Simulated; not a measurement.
La2O3

Input

```
crystal:
  lattice:
    - [3.7776974828, 0.0, 0.0]
    - [-1.8888487414, 3.2715819879, 0.0]
    - [0.0, 0.0, 5.8811780668]
  atoms:
    - { symbol: La, position: [0.6666666667, 0.3333333333, 0.7605263505] }
    - { symbol: La, position: [0.3333333333, 0.6666666667, 0.2394736495] }
    - { symbol: O, position: [0.6666666667, 0.3333333333, 0.3544630233] }
    - { symbol: O, position: [0.3333333333, 0.6666666667, 0.6455369767] }
    - { symbol: O, position: [0.0, 0.0, 0.0] }
kpoints:
  mp_grid: { grid: [12, 12, 4] }
  band_path:
    path:
      - [0.0, 0.0, 0.0]
      - [0.5, 0.0, 0.0]
      - [0.3333333333, 0.3333333333, 0.0]
      - [0.0, 0.0, 0.5]
      - [0.5, 0.0, 0.5]
      - [0.3333333333, 0.3333333333, 0.5]
      - [0.0, 0.5, 0.0]
    npoints: 1
hamiltonian:
  xc: r2scan
scf:
  occupations: { method: fixed }
  n_extra_bands: 10
magnetization:
  noncollinear: true
  spin_orbit: true
output:
  forces: true
  stress: true
  eigenvalues: true
  write_density: true
  write_potential: true
  elf: true
  volumetric_format: npy
```

Below, planes, directions and counts refer to the conventional cell (a = 3.78 Å, b = 3.78 Å, c = 5.88 Å, α = 90.00°, β = 90.00°, γ = 120.00°).

Space group P-3m1; a cell that goes back to a database of computed crystals (as listed there, or changed since), not necessarily the ambient phase; started from the database structure prototype, which need not be the ambient phase; changed on purpose from its base cell (hydrostatic strain -4.0%); computed pressure about 20 GPa in this cell.

Level of theory: DFT, r2SCAN with spin-orbit coupling, plane waves, PAW.

Question: What will maps of the valence pseudo-density and electron localisation function show?

Answer: La–O (2.28 Å): ρ at the midpoint is about 0.59 e/Å³; the ELF peaks at about 0.80 in the valence shell of O, 0.6 Å from its nucleus, and drops to about 0.20 between the two atoms (a closed-shell, largely ionic contact).
La–O (2.39 Å): ρ is about 0.48 e/Å³ halfway, with its minimum of 0.43 e/Å³ about 1.3 Å from La; the ELF is about 0.25 at the midpoint; a largely ionic contact.
La–O (2.60 Å): ρ is about 0.32 e/Å³ halfway; the ELF is about 0.15 at the midpoint; a largely ionic contact.

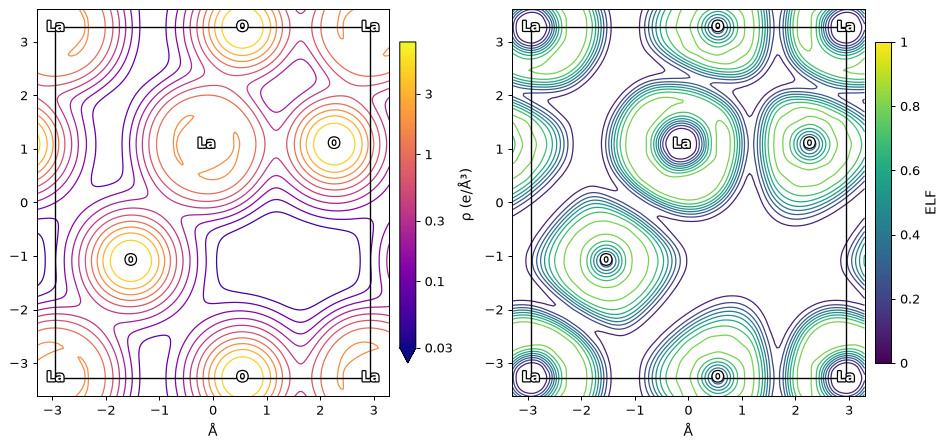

Computed valence pseudo-density and electron localisation function on the (110) plane of the conventional cell, in this order. 

The run behind this (5 atoms in its input) needed 9.3 s of wall time on one NVIDIA H100 GPU, with 2 threads of AMD EPYC 7R13 (Zen 3). The host was shared with other jobs. The program was a development build.
